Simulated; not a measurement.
Geometry relaxation, with input and output: AlCu3

System: AlCu3 (Pm-3m, 4 atoms in the cell).
Method: DFT r2SCAN, scalar-relativistic, plane waves, PAW, no spin polarisation.

The structure derives from a Materials Project entry.

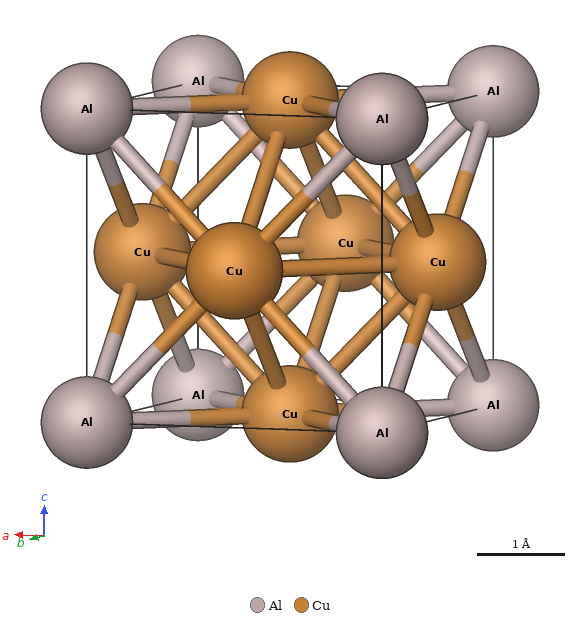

**Figure 1.** The starting structure (ball-and-stick view of the cell of the calculation, seen at an oblique angle). An atom can appear more than once, as a periodic image.

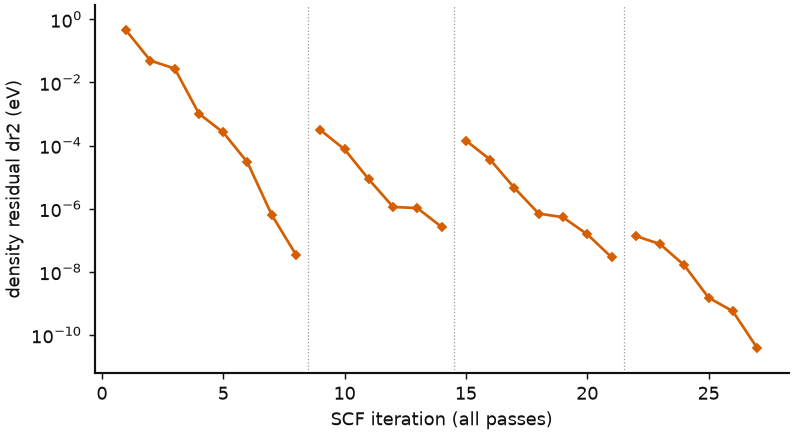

**Figure 2.** Convergence of the self-consistent field: density residual dr2 against the SCF iteration. The dotted lines part the SCF passes of the relaxation: geometry steps, rejected trials and re-solves on a re-selected basis. The passes take 8, 6, 7 and 6 iterations.

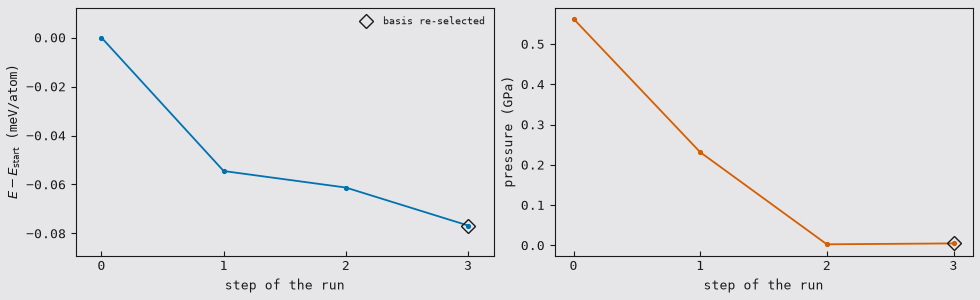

**Figure 3.** Progress of the relaxation, step by step (the first geometry is step 0 here and step 1 in the log). No atom moves by more than 0.005 Å relative to the cell. Over 2 geometry steps the energy falls by 0.1 meV per atom. All forces vanish by symmetry, so only the cell relaxes. The pressure goes from 0.56 to 0.00 GPa. A last SCF at the same geometry on a re-selected plane-wave basis shifts the energy by next to nothing (0.0 meV per atom).

The input and output of the run follow.

## The input
```yaml
crystal:
  lattice:
    - [3.63737667, 0.0, 0.0]
    - [0.0, 3.63737667, 0.0]
    - [0.0, 0.0, 3.63737667]
  atoms:
    - { symbol: Al, position: [0.0, 0.0, 0.0] }
    - { symbol: Cu, position: [0.5, 0.5, 0.0] }
    - { symbol: Cu, position: [0.5, 0.0, 0.5] }
    - { symbol: Cu, position: [0.0, 0.5, 0.5] }
basis:
  ecutwfc: 500
kpoints:
  mp_grid: { grid: [12, 12, 12] }
hamiltonian:
  xc: r2scan
scf:
  occupations: { method: gaussian, width: 0.1 }
output:
  forces: true
  stress: true
  eigenvalues: true
relax:
  adjacent_minimum: "off"
  f_tol: 0.005
  max_steps: 80
  cell: { stress_tol: 0.05 }
```

Run as:
```bash
dft run input.yaml --threads 2 --pin off --max-ram 5120MiB --backend cpu --events-out ev --progress --plain --runs-dir out
```

## The program's output
```
Engine: dft, aarch64-unknown-linux-gnu
Pseudopotentials: kind: paw
Pseudopotential: Al, paw, valence charge 3, recommended cutoff 500 eV (meta_gga), Al.paw
Pseudopotential: Cu, paw, valence charge 19, recommended cutoff 500 eV (meta_gga), Cu.paw
Functional definition: r2SCAN
  parameter k0 = 0.174
  parameter k1 = 0.065
  parameter a1 = 4.9479
  exchange = r2scan_x(k0 = k0, k1 = k1, a1 = a1)
  correlation = r2scan_c
Crystal: 4 atoms, lattice volume = 48.124 Å³
Basis set: ecut = 500 eV, 1213 PW (Γ), exchange–correlation on 108×108×108 points (64 copies of the dense FFT grid, shifted against one another)
Bands: 36, of which v1, the nominal top of the filled ones, is band 30 counted from 1 (29 counted from 0)
Symmetry: 48 space group operations
Space group: Pm-3m (ITA 221), of the structure as read, at distance tolerance 3.6e-5 Å
k-points: 84 of 1728
Non-local potential: Al, projectors of the file, l = 0: 2, l = 1: 2, l = 2: 1
Non-local potential: Cu, projectors of the file, l = 0: 3, l = 1: 2, l = 2: 3, l = 3: 1
PAW form: soft (Blöchl's): semilocal exchange-correlation on the pseudo side does not see the compensation charge
PAW frozen core: Al, regenerated for the run's functional (the file was generated under x = pbe(κ = 0.804, μ = 0.2195149727645171), c = pbe(β = 0.06672455060314922))
PAW frozen core: Cu, regenerated for the run's functional (the file was generated under x = pbe(κ = 0.804, μ = 0.2195149727645171), c = pbe(β = 0.06672455060314922))
PAW one-centre angular grid: Al, 302 points (default); XC on 160 Gauss nodes
PAW one-centre angular grid: Cu, 590 points (default); XC on 160 Gauss nodes
Initial density: superposition of atomic densities (neutral atoms: chi_scale 0, normalization atom), corrected by the library's trained network
Initial wavefunctions: pseudopotential atomic-orbital guess
Functional: x = r2scan, c = r2scan; τ floored in thin density (d = 2e-4 eV/Å³)
SCF iter   1: F=—  HF=-20434.952379 eV  |F-HF|=—  |Δ(HF+E_count)|=         —  Δρ=3.89e-2  dr2=4.41e-1  dr2_τ=7.95e-3  ethr=1.77e-3  ⟨swp⟩=5.3  Hψ=10694  notcnv=0  defer=34
preconditioner: auto → Kerker (q_TF=auto, 2.830 Å⁻¹)  [metal: Δε(μ)=0.027 eV  Ē_g=9.602 eV  σ=0.100 eV  W_gap=0.15  n_scr=18 (ndim 8)  ℏωp=32.1 eV  f_vac=0.001  D(μ)=0.66/eV (n_scr^D=0)]
SCF iter   2: F=—  HF=-20434.928739 eV  |F-HF|=—  |Δ(HF+E_count)|=   2.36e-2  Δρ=1.56e-2  dr2=4.89e-2  dr2_τ=3.83e-3  ethr=7.35e-4  ⟨swp⟩=2.0  Hψ=5465  notcnv=0  defer=114
SCF iter   3: F=—  HF=-20434.893747 eV  |F-HF|=—  |Δ(HF+E_count)|=   3.50e-2  Δρ=8.19e-3  dr2=2.74e-2  dr2_τ=1.25e-4  ethr=8.15e-5  ⟨swp⟩=2.0  Hψ=5609  notcnv=0  defer=114
SCF iter   4: F=—  HF=-20434.886694 eV  |F-HF|=—  |Δ(HF+E_count)|=   7.05e-3  Δρ=1.29e-3  dr2=1.02e-3  dr2_τ=2.12e-5  ethr=4.57e-5  ⟨swp⟩=1.3  Hψ=3788  notcnv=0  defer=113
SCF iter   5: F=—  HF=-20434.887210 eV  |F-HF|=—  |Δ(HF+E_count)|=   5.16e-4  Δρ=5.89e-4  dr2=2.60e-4  dr2_τ=2.23e-6  ethr=1.70e-6  ⟨swp⟩=2.0  Hψ=4493  notcnv=0  defer=113
SCF iter   6: F=—  HF=-20434.887163 eV  |F-HF|=—  |Δ(HF+E_count)|=   4.73e-5  Δρ=2.53e-4  dr2=2.91e-5  dr2_τ=1.22e-7  ethr=4.34e-7  ⟨swp⟩=2.0  Hψ=4244  notcnv=0  defer=113
SCF iter   7: F=—  HF=-20434.887155 eV  |F-HF|=—  |Δ(HF+E_count)|=   7.96e-6  Δρ=4.56e-5  dr2=6.32e-7  dr2_τ=7.88e-9  ethr=4.85e-8  ⟨swp⟩=2.0  Hψ=3950  notcnv=0  defer=113
SCF iter   8: F=-20434.887155 eV  HF=-20434.887155 eV  |F-HF|=1.71e-9  |Δ(HF+E_count)|=   9.52e-8  Δρ=8.39e-6  dr2=3.44e-8  dr2_τ=2.28e-10  ethr=1.67e-10  ⟨swp⟩=8.2  Hψ=13158  notcnv=0
SCF 1 converged in 8 iterations: F = -20434.887155 eV  dr2 = 3.44e-8
  greatest PAW one-centre occupation: 1.000 electrons in one spin orbital (limit 2), on the Cu atom at site 3 (counted from 0), in its partial waves of l = 0
relax step   1: F+E_penalty+E_count = -20434.88715467 eV  Δ(F+E_penalty+E_count) = +0.000e0 eV  max|allowed force component| = 6.423e-29 eV/Å  Δτ_max = 0.0000 Å  P = +0.563 GPa  Ω = 48.124 Å³  (8 SCF iters, dr2 threshold 1.00e-7 eV, accepted)
Crystal: 4 atoms, lattice volume = 48.228 Å³
Basis set: ecut = 500 eV, 1237 PW (Γ), exchange–correlation on 108×108×108 points (64 copies of the dense FFT grid, shifted against one another)
Initial density: handed on by an earlier stage of this run
Initial wavefunctions: those handed on with the density
iter 1 solved again at ethr=5.88e-7 eV; its pass at ethr=3.10e-3 eV (dr2=3.53e-4 eV) is discarded
SCF iter   1: F=—  HF=-20434.887199 eV  |F-HF|=—  |Δ(HF+E_count)|=         —  Δρ=9.93e-4  dr2=3.10e-4  dr2_τ=1.54e-4  ethr=5.88e-7  ⟨swp⟩=1.1  Hψ=10071  notcnv=0
preconditioner: auto → Kerker (q_TF=auto, 2.829 Å⁻¹)  [metal: Δε(μ)=0.098 eV  Ē_g=9.379 eV  σ=0.100 eV  W_gap=0.47  n_scr=18 (ndim 8)  ℏωp=32.1 eV  f_vac=0.002  D(μ)=0.95/eV (n_scr^D=6)]
SCF iter   2: F=—  HF=-20434.887407 eV  |F-HF|=—  |Δ(HF+E_count)|=   2.08e-4  Δρ=6.27e-4  dr2=7.57e-5  dr2_τ=2.66e-6  ethr=5.17e-7  ⟨swp⟩=2.7  Hψ=5259  notcnv=0
SCF iter   3: F=—  HF=-20434.887373 eV  |F-HF|=—  |Δ(HF+E_count)|=   3.32e-5  Δρ=1.16e-4  dr2=8.45e-6  dr2_τ=4.89e-8  ethr=1.26e-7  ⟨swp⟩=2.1  Hψ=4558  notcnv=0
SCF iter   4: F=—  HF=-20434.887372 eV  |F-HF|=—  |Δ(HF+E_count)|=   9.03e-7  Δρ=4.96e-5  dr2=1.13e-6  dr2_τ=1.50e-8  ethr=1.41e-8  ⟨swp⟩=2.0  Hψ=4398  notcnv=0
SCF iter   5: F=—  HF=-20434.887374 eV  |F-HF|=—  |Δ(HF+E_count)|=   1.18e-6  Δρ=7.03e-5  dr2=1.04e-6  dr2_τ=1.72e-9  ethr=6.67e-10  ⟨swp⟩=5.0  Hψ=12014  notcnv=0
SCF iter   6: F=-20434.887373 eV  HF=-20434.887374 eV  |F-HF|=1.81e-7  |Δ(HF+E_count)|=   2.49e-8  Δρ=3.29e-5  dr2=2.62e-7  dr2_τ=5.31e-10  ethr=6.67e-10  ⟨swp⟩=2.4  Hψ=10286  notcnv=0
SCF 2 converged in 6 iterations: F = -20434.887373 eV  dr2 = 2.62e-7
  greatest PAW one-centre occupation: 1.000 electrons in one spin orbital (limit 2), on the Cu atom at site 2 (counted from 0), in its partial waves of l = 0
relax step   2: F+E_penalty+E_count = -20434.88737349 eV  Δ(F+E_penalty+E_count) = -2.188e-4 eV  max|allowed force component| = 9.032e-29 eV/Å  Δτ_max = 0.0000 Å  P = +0.231 GPa  Ω = 48.228 Å³  energy of the carried Pulay correction = -3.830e-5 eV  (6 SCF iters, dr2 threshold 4.00e-7 eV, accepted)
Crystal: 4 atoms, lattice volume = 48.301 Å³
iter 1 solved again at ethr=2.72e-7 eV; its pass at ethr=3.10e-3 eV (dr2=1.63e-4 eV) is discarded
SCF iter   1: F=—  HF=-20434.887310 eV  |F-HF|=—  |Δ(HF+E_count)|=         —  Δρ=6.67e-4  dr2=1.44e-4  dr2_τ=7.57e-5  ethr=2.72e-7  ⟨swp⟩=1.1  Hψ=10073  notcnv=0
preconditioner: auto → Kerker (q_TF=auto, 2.829 Å⁻¹)  [metal: Δε(μ)=0.098 eV  Ē_g=9.366 eV  σ=0.100 eV  W_gap=0.48  n_scr=18 (ndim 8)  ℏωp=32.1 eV  f_vac=0.002  D(μ)=0.96/eV (n_scr^D=6)]
SCF iter   2: F=—  HF=-20434.887429 eV  |F-HF|=—  |Δ(HF+E_count)|=   1.19e-4  Δρ=4.32e-4  dr2=3.56e-5  dr2_τ=1.20e-6  ethr=2.40e-7  ⟨swp⟩=2.7  Hψ=5233  notcnv=0
SCF iter   3: F=—  HF=-20434.887400 eV  |F-HF|=—  |Δ(HF+E_count)|=   2.95e-5  Δρ=8.15e-5  dr2=4.52e-6  dr2_τ=2.13e-8  ethr=5.93e-8  ⟨swp⟩=2.0  Hψ=4482  notcnv=0
SCF iter   4: F=—  HF=-20434.887400 eV  |F-HF|=—  |Δ(HF+E_count)|=   4.46e-7  Δρ=3.68e-5  dr2=6.97e-7  dr2_τ=8.28e-9  ethr=7.54e-9  ⟨swp⟩=2.0  Hψ=4395  notcnv=0
SCF iter   5: F=—  HF=-20434.887400 eV  |F-HF|=—  |Δ(HF+E_count)|=   5.37e-7  Δρ=4.94e-5  dr2=5.33e-7  dr2_τ=7.92e-10  ethr=2.23e-10  ⟨swp⟩=5.0  Hψ=12044  notcnv=0
SCF iter   6: F=—  HF=-20434.887400 eV  |F-HF|=—  |Δ(HF+E_count)|=   7.31e-9  Δρ=2.48e-5  dr2=1.54e-7  dr2_τ=2.90e-10  ethr=8.88e-10  ⟨swp⟩=1.0  Hψ=3025  notcnv=0
SCF iter   7: F=-20434.887400 eV  HF=-20434.887400 eV  |F-HF|=2.04e-8  |Δ(HF+E_count)|=   2.00e-8  Δρ=9.71e-6  dr2=2.89e-8  dr2_τ=5.17e-11  ethr=2.23e-10  ⟨swp⟩=3.4  Hψ=8543  notcnv=0
SCF 3 converged in 7 iterations: F = -20434.887400 eV  dr2 = 2.89e-8
relax step   3: F+E_penalty+E_count = -20434.88740005 eV  Δ(F+E_penalty+E_count) = -2.656e-5 eV  max|allowed force component| = 1.412e-29 eV/Å  Δτ_max = 0.0000 Å  P = +0.003 GPa  Ω = 48.301 Å³  energy of the carried Pulay correction = -6.509e-5 eV  (7 SCF iters, dr2 threshold 1.34e-7 eV, accepted)
Initial wavefunctions: pseudopotential atomic-orbital guess (no wavefunctions were taken with the density)
iter 1 solved again at ethr=5.04e-9 eV; its pass at ethr=3.10e-3 eV (dr2=3.03e-6 eV) is discarded
SCF iter   1: F=—  HF=-20434.887434 eV  |F-HF|=—  |Δ(HF+E_count)|=         —  Δρ=1.20e-4  dr2=1.36e-7  dr2_τ=7.77e-9  ethr=5.04e-9  ⟨swp⟩=3.7  Hψ=19526  notcnv=0
preconditioner: auto → Kerker (q_TF=auto, 2.829 Å⁻¹)  [metal: Δε(μ)=0.096 eV  Ē_g=9.362 eV  σ=0.100 eV  W_gap=0.47  n_scr=18 (ndim 8)  ℏωp=32.1 eV  f_vac=0.002  D(μ)=0.96/eV (n_scr^D=6)]
SCF iter   2: F=—  HF=-20434.887455 eV  |F-HF|=—  |Δ(HF+E_count)|=   2.00e-5  Δρ=6.15e-5  dr2=7.54e-8  dr2_τ=3.07e-7  ethr=2.26e-10  ⟨swp⟩=2.0  Hψ=4545  notcnv=0
SCF iter   3: F=—  HF=-20434.887461 eV  |F-HF|=—  |Δ(HF+E_count)|=   6.14e-6  Δρ=2.49e-5  dr2=1.60e-8  dr2_τ=4.84e-8  ethr=1.26e-10  ⟨swp⟩=2.0  Hψ=4545  notcnv=0
SCF iter   4: F=—  HF=-20434.887462 eV  |F-HF|=—  |Δ(HF+E_count)|=   1.14e-6  Δρ=1.54e-6  dr2=1.51e-9  dr2_τ=8.30e-11  ethr=2.67e-11  ⟨swp⟩=2.0  Hψ=4546  notcnv=0
SCF iter   5: F=—  HF=-20434.887462 eV  |F-HF|=—  |Δ(HF+E_count)|=   1.32e-9  Δρ=1.40e-6  dr2=5.62e-10  dr2_τ=2.14e-11  ethr=2.51e-12  ⟨swp⟩=2.0  Hψ=4504  notcnv=0
SCF iter   6: F=-20434.887462 eV  HF=-20434.887462 eV  |F-HF|=7.28e-12  |Δ(HF+E_count)|=  2.76e-10  Δρ=3.23e-7  dr2=3.86e-11  dr2_τ=4.27e-13  ethr=1.00e-12  ⟨swp⟩=3.1  Hψ=11572  notcnv=0
SCF 4 converged in 6 iterations: F = -20434.887462 eV  dr2 = 3.86e-11
relax step   4: F+E_penalty+E_count = -20434.88746181 eV  Δ(F+E_penalty+E_count) = -6.176e-5 eV  max|allowed force component| = 1.062e-29 eV/Å  Δτ_max = 0.0000 Å  P = +0.005 GPa  Ω = 48.301 Å³  stress off target by 4.77e-3 GPa  SCF on the basis re-selected at this cell (its energy is not comparable with the rows above)  (6 SCF iters)
basis re-selected at this cell: Δ(F+E_penalty+E_count) = -6.176e-5 eV, ΔP = +0.002 GPa vs the last step (what re-selecting the basis moved, of the pressure what is left beyond the Pulay correction that the steps carried, after the strain that the cell walked since its last selection, with what the two solves' SCF thresholds leave and, on support functions, any second-order correction that the steps lacked; it is no measure of the basis error at this ecutwfc). This SCF's stress stands 4.77e-3 GPa from its target on what of the cell is left free (relax.cell.stress_tol is 5.00e-2 GPa) and its largest allowed force component is 1.06e-29 eV/Å (relax.f_tol is 5.00e-3 eV/Å): within both
SCF converged after 6 iterations
Free energy (F): -20434.887462 eV
Harris-Foulkes:  -20434.887462 eV  (|F-HF|=7.28e-12)
Internal energy: -20434.882656 eV  (E = F + TS)
E sigma→0 (E₀):  -20434.885059 eV
Entropy (-TS):   -0.004806 eV (-1.201 meV/atom)
Fermi energy:    15.198456 eV
--- Per-component energies (eV) ---
  E_band       = -1236.802938
  E_kinetic    = 924.226171
  E_local      = -13980.594994  (includes V_loc(G=0)·N_el)
  E_nonlocal   = 1190.443269
  E_hartree    = 6239.116393
  E_xc         = -290.205946
  E_vxc        = -409.055667  (∫ρ·V_xc dr)
  E_paw        = -5503.242873  (= ΣΔE_a)
  E_vpaw       = -1468.933249  (= ΣTr[D̂ρ^β])
  E_aug_tail   = 0.000427  (compensation charges beyond the density's cutoff)
  E_vtau       = 28.879186  (kinetic-family band-sum trace: ∫τ·v_τ [+ j·A + Jᵃ·Aᵃ] dr)
  E_ewald      = -9013.661670
  E_core_change = -0.963432  (= ΣΔE_core)
  E_smearing   = -0.004806  (= −TS)
  E_closure    = -0.000000  (closes the sum)
  Σ components = -20434.887462   (vs F -20434.887462, Δ=0.00e0)
--- Forces (eV/Å), atoms counted from 1 ---
  atom   1  Al     0.00000000    -0.00000000     0.00000000
  atom   2  Cu    -0.00000000    -0.00000000     0.00000000
  atom   3  Cu     0.00000000     0.00000000     0.00000000
  atom   4  Cu     0.00000000     0.00000000     0.00000000
  max |Σ_I F_I| component: 2.74e-29 eV/Å
--- Stress (GPa, compression-positive) ---
        0.004773      -0.000000      -0.000000
       -0.000000       0.004773       0.000000
       -0.000000       0.000000       0.004773
  P = ⅓ Tr σ = 0.0048 GPa (0.048 kbar)
--- Band table (eV; the first three rows and the last of 84) ---
  k-point 0: bands = ["-101.7868", "-101.7743", "-101.7743", "-57.6446", "-57.6446", "-57.6446", "-57.6255", "-57.6255", "-57.6255", "-57.5124", "-57.5124", "-57.5124", "4.0345", "9.6559", "10.2300", "10.2300", "10.5485", "10.5485", "10.5485", "12.0032", "12.0032", "12.0032", "12.6120", "12.6120", "12.8510", "13.1259", "13.1259", "13.1259", "14.8952", "14.8952", "14.8952", "19.7801", "19.7801", "20.7380", "26.3886", "26.3886"]
  k-point 1: bands = ["-101.7866", "-101.7745", "-101.7743", "-57.6441", "-57.6441", "-57.6440", "-57.6257", "-57.6257", "-57.6255", "-57.5130", "-57.5127", "-57.5127", "4.1191", "9.6782", "10.1904", "10.2748", "10.5596", "10.5596", "10.5652", "11.9765", "11.9765", "11.9863", "12.5801", "12.6128", "12.8280", "13.0084", "13.0084", "13.1260", "14.4269", "15.1098", "15.1098", "19.7945", "20.1375", "21.0704", "25.8288", "25.8288"]
  k-point 2: bands = ["-101.7861", "-101.7751", "-101.7743", "-57.6428", "-57.6428", "-57.6425", "-57.6262", "-57.6262", "-57.6256", "-57.5148", "-57.5135", "-57.5135", "4.3713", "9.6985", "10.0779", "10.4037", "10.5916", "10.5916", "10.6131", "11.9019", "11.9019", "11.9377", "12.4804", "12.6127", "12.7615", "12.7665", "12.7665", "13.1261", "13.5067", "15.6418", "15.6418", "19.8377", "20.4611", "22.3532", "24.4635", "24.4635"]
  k-point 83: bands = ["-101.7785", "-101.7785", "-101.7785", "-57.6597", "-57.6597", "-57.6597", "-57.6018", "-57.6018", "-57.6018", "-57.5795", "-57.4937", "-57.4937", "8.5596", "9.9741", "9.9741", "9.9741", "11.4863", "11.4863", "11.4863", "12.0393", "12.0393", "12.0393", "12.0638", "12.0638", "12.0638", "12.2217", "12.2217", "12.9405", "12.9405", "12.9405", "13.7248", "16.7736", "17.1205", "17.1205", "17.1205", "32.6709"]
--- Relaxed structure (3 steps of the walk, 3 accepted, 1 SCFs on fresh bases) ---
  F+E_penalty+E_count = -20434.88746181 eV   max|allowed force component| = 1.062e-29 eV/Å   (the final SCF, on the basis selected at the relaxed cell)
  cell:  # Å, volume = 48.3008 Å³
    - [3.6418163370661802, 1.2638915260041234e-33, -2.32716534946791e-34]
    - [1.2638915260041234e-33, 3.6418163370661802, 0.0]
    - [-2.32716534946791e-34, 0.0, 3.6418163370661802]
  atoms:
    - { symbol: Al, position: [2.413009509025389e-37, 1.1634152976893467e-37, 7.756101987170664e-38] }
    - { symbol: Cu, position: [0.5, 0.5, 8.617891093287911e-39] }
    - { symbol: Cu, position: [0.5, -9.048785642383602e-38, 0.5] }
    - { symbol: Cu, position: [2.413009506717871e-37, 0.5, 0.5] }
```

## Trajectory as extended XYZ (Å, eV, eV/Å), 4 frames, from step=1 to step=4
```
4
Lattice="3.6374 0.0000 0.0000 0.0000 3.6374 0.0000 0.0000 0.0000 3.6374" Properties=species:S:1:pos:R:3:forces:R:3 step=1 energy=-20434.88716 pressure_GPa=0.56
Al    0.0000    0.0000    0.0000    0.0000   0.0000   0.0000
Cu    1.8187    1.8187    0.0000    0.0000   0.0000   0.0000
Cu    1.8187    0.0000    1.8187    0.0000   0.0000   0.0000
Cu    0.0000    1.8187    1.8187    0.0000   0.0000   0.0000
4
Lattice="3.6400 0.0000 0.0000 0.0000 3.6400 0.0000 0.0000 0.0000 3.6400" Properties=species:S:1:pos:R:3:forces:R:3 step=2 energy=-20434.88737 pressure_GPa=0.23
Al    0.0000    0.0000    0.0000    0.0000   0.0000   0.0000
Cu    1.8200    1.8200    0.0000    0.0000   0.0000   0.0000
Cu    1.8200    0.0000    1.8200    0.0000   0.0000   0.0000
Cu    0.0000    1.8200    1.8200    0.0000   0.0000   0.0000
4
Lattice="3.6418 0.0000 0.0000 0.0000 3.6418 0.0000 0.0000 0.0000 3.6418" Properties=species:S:1:pos:R:3:forces:R:3 step=3 energy=-20434.88740 pressure_GPa=0.00
Al    0.0000    0.0000    0.0000    0.0000   0.0000   0.0000
Cu    1.8209    1.8209    0.0000    0.0000   0.0000   0.0000
Cu    1.8209    0.0000    1.8209    0.0000   0.0000   0.0000
Cu    0.0000    1.8209    1.8209    0.0000   0.0000   0.0000
4
Lattice="3.6418 0.0000 0.0000 0.0000 3.6418 0.0000 0.0000 0.0000 3.6418" Properties=species:S:1:pos:R:3:forces:R:3 step=4 energy=-20434.88746 pressure_GPa=0.00
Al    0.0000    0.0000    0.0000    0.0000   0.0000   0.0000
Cu    1.8209    1.8209    0.0000    0.0000   0.0000   0.0000
Cu    1.8209    0.0000    1.8209    0.0000   0.0000   0.0000
Cu    0.0000    1.8209    1.8209    0.0000   0.0000   0.0000
```

## Results in brief

| quantity | value |
| --- | --- |
| outcome | converged |
| space group (tolerance 0.01 Å) | Pm-3m (221) |
| electrons treated | 60 |
| free energy | −20434.8875 eV |
| Fermi energy | 15.198 eV |
| gap on the k-point mesh | none (metallic) |
| pressure | 0.00 GPa |
| final volume | 48.30 Å³ |
| largest force (length of the vector) at the end | under 0.001 eV/Å |
| final cell | a = 3.642 Å, b = 3.642 Å, c = 3.642 Å, α = 90.00°, β = 90.00°, γ = 90.00° |
| hardware | 2 threads of Arm Neoverse V2, 24 GiB of memory available, shared host |
| wall time | 33 s (CPU time 65 s) |
| peak memory | 0.52 GiB |
